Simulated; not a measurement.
Single-point calculation, with input and output: ZrO2

ZrO2 (P1, 6 atoms in the cell), computed with DFT, PBE, plane waves, PAW.

The structure derives from an entry of the Crystallography Open Database. The run did not end well. Figures and captions count atoms from 1; the log counts them from 0 in places.

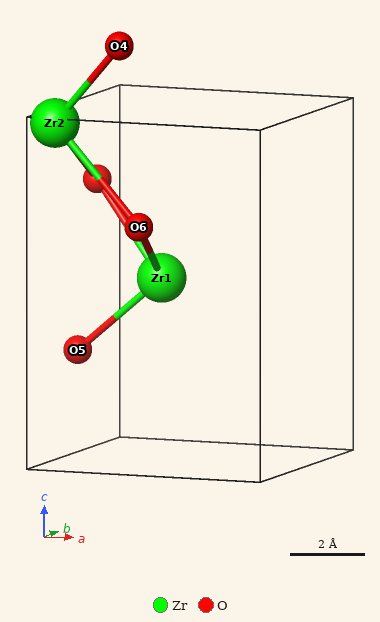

The structure as given in the input (ball-and-stick view of the cell of the calculation, seen slightly off an axis; atoms are numbered from 1 in the order of the input).

**What the run reported**

| quantity | value |
| --- | --- |
| outcome | stopped at the time limit |
| space group (tolerance 0.01 Å) | P1 (1) |
| hardware | 1 thread of Arm Neoverse V2, 128 GiB of memory available, shared host |
| wall time | 67 s |
| peak memory | 0.97 GiB |

**What went wrong**

The input was spoiled on purpose: a lattice typed in bohr (`crystal.lattice`). Numbers in bohr are read as ångström, so the cell is 1.89 times too large and the atoms hardly bond. The run was cut off by its time limit, so the output is incomplete.

**The input**
```yaml
crystal:
  lattice:
    - [0.0, -4.83372697, -4.83372697]
    - [0.0, 4.83372697, -4.83372697]
    - [9.66745395, 0.0, 0.0]
  atoms:
    - { symbol: Zr, position: [0.400587796, 0.4447253346, 0.5176810286] }
    - { symbol: Zr, position: [0.099412204, 0.0552746654, -0.0176810286] }
    - { symbol: O, position: [0.089315583, 0.5338584608, 0.7794274967] }
    - { symbol: O, position: [0.410684417, -0.0338584608, 0.2205725033] }
    - { symbol: O, position: [0.0299794274, 0.4732928579, 0.2976860694] }
    - { symbol: O, position: [0.4700205726, 0.0267071421, 0.7023139306] }
basis:
  ecutwfc: 420
kpoints:
  mp_grid: { grid: [6, 6, 4] }
hamiltonian:
  xc: pbe
scf:
  occupations: { method: gaussian, width: 0.05 }
  max_iter: 80
output:
  forces: true
  eigenvalues: true
  stress: true
```

Launched with:
```bash
dft run input.yaml --threads 1 --pin off --max-ram 2560MiB --backend cpu --events-out ev --progress --plain --runs-dir out
```

**Log**
```
Engine: dft, aarch64-unknown-linux-gnu
Pseudopotentials: kind: paw
Pseudopotential: Zr, paw, valence charge 12, recommended cutoff 420 eV (normal), Zr.paw
Pseudopotential: O, paw, valence charge 6, recommended cutoff 420 eV (normal), O.paw
Functional definition: PBE
  parameter kappa = 0.804
  parameter beta = 0.06672455060314922
  exchange = pbe_x(kappa = kappa, mu = beta*pi^2/3)
  correlation = pbe_c(beta = beta)
Crystal: 6 atoms, lattice volume = 451.759 Å³
Basis set: ecut = 420 eV, 8837 PW (Γ), exchange–correlation on 96×96×144 points (8 copies of the dense FFT grid, shifted against one another)
Bands: 30, of which v1, the nominal top of the filled ones, is band 24 counted from 1 (23 counted from 0)
Symmetry: 1 space group operations
Space group: P1 (ITA 1), of the structure as read, at distance tolerance 7.7e-5 Å
k-points: 76 of 144 (time reversal used)
Non-local potential: Zr, projectors of the file, l = 0: 3, l = 1: 2, l = 2: 2, l = 3: 2
Non-local potential: O, projectors of the file, l = 0: 2, l = 1: 2, l = 2: 1
PAW form: soft (Blöchl's): semilocal exchange-correlation on the pseudo side does not see the compensation charge
PAW one-centre angular grid: Zr, 590 points (default); XC on 64 Gauss nodes
PAW one-centre angular grid: O, 110 points (default); XC on 64 Gauss nodes
Initial density: superposition of atomic densities (neutral atoms: chi_scale 0, normalization atom), corrected by the library's trained network
Initial wavefunctions: pseudopotential atomic-orbital guess
Functional: x = pbe(κ = 0.804, μ = 0.2195149727645171), c = pbe(β = 0.06672455060314922)
SCF iter   1: F=—  HF=-10608.768451 eV  |F-HF|=—  |Δ(HF+E_count)|=         —  Δρ=1.85e-2  dr2=3.76e0  ethr=1.77e-3  ⟨swp⟩=5.1  Hψ=8266  notcnv=0
preconditioner: auto → Resta (q_TF=auto, 1.878 Å⁻¹)  ε∞=137.6  [insulator: Δε(μ)=0.233 eV  Ē_g=0.732 eV  σ=0.050 eV  W_gap=1.00  n_scr=48 (ndim 8)  ℏωp=8.6 eV  f_vac=0.464  D(μ)=0.04/eV (n_scr^D=0)  ε∞_Penn≈137.6  vacuum switching on, ρ_ref=3.9e-5 e/Å³]
SCF iter   2: F=—  HF=-10618.038435 eV  |F-HF|=—  |Δ(HF+E_count)|=    9.27e0  Δρ=2.24e-1  dr2=5.61e2  ethr=1.77e-3  ⟨swp⟩=3.0  Hψ=4785  notcnv=0  recentre
preconditioner: auto → LDOS  [insulator: Δε(μ)=0.103 eV  Ē_g=0.792 eV  σ=0.050 eV  W_gap=0.86  n_scr=48 (ndim 8)  ℏωp=8.6 eV  f_vac=0.461  D(μ)=1.53/eV (n_scr^D=2)  ε∞_Penn≈117.7  β→1.0]
SCF iter   3: F=—  HF=-10608.741747 eV  |F-HF|=—  |Δ(HF+E_count)|=    9.30e0  Δρ=1.56e-2  dr2=2.76e0  ethr=1.77e-3  ⟨swp⟩=5.1  Hψ=8549  notcnv=0
SCF iter   4: F=—  HF=-10608.702278 eV  |F-HF|=—  |Δ(HF+E_count)|=   3.95e-2  Δρ=7.08e-3  dr2=4.62e-1  ethr=1.77e-3  ⟨swp⟩=1.1  Hψ=2372  notcnv=0
SCF iter   5: F=—  HF=-10608.698305 eV  |F-HF|=—  |Δ(HF+E_count)|=   3.97e-3  Δρ=5.74e-3  dr2=2.58e-1  ethr=9.62e-4  ⟨swp⟩=1.6  Hψ=2497  notcnv=0
SCF iter   6: F=—  HF=-10608.705928 eV  |F-HF|=—  |Δ(HF+E_count)|=   7.62e-3  Δρ=6.11e-3  dr2=3.42e-1  ethr=5.38e-4  ⟨swp⟩=2.9  Hψ=3577  notcnv=0  defer=1
SCF iter   7: F=—  HF=-10608.710992 eV  |F-HF|=—  |Δ(HF+E_count)|=   5.06e-3  Δρ=6.47e-3  dr2=3.83e-1  ethr=5.38e-4  ⟨swp⟩=1.4  Hψ=2575  notcnv=0
SCF iter   8: F=—  HF=-10608.705982 eV  |F-HF|=—  |Δ(HF+E_count)|=   5.01e-3  Δρ=1.82e-3  dr2=2.93e-2  ethr=5.38e-4  ⟨swp⟩=1.4  Hψ=2484  notcnv=0
SCF iter   9: F=—  HF=-10608.706256 eV  |F-HF|=—  |Δ(HF+E_count)|=   2.74e-4  Δρ=1.67e-3  dr2=2.78e-2  ethr=6.10e-5  ⟨swp⟩=1.9  Hψ=2941  notcnv=0
```

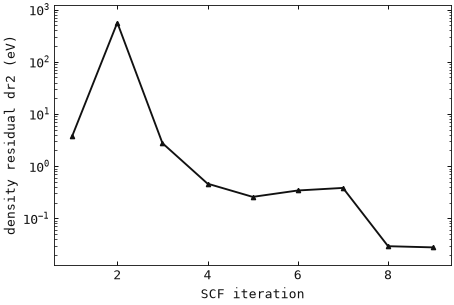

Convergence of the self-consistent field: density residual dr2 against the SCF iteration. The run ended after 9 iterations.
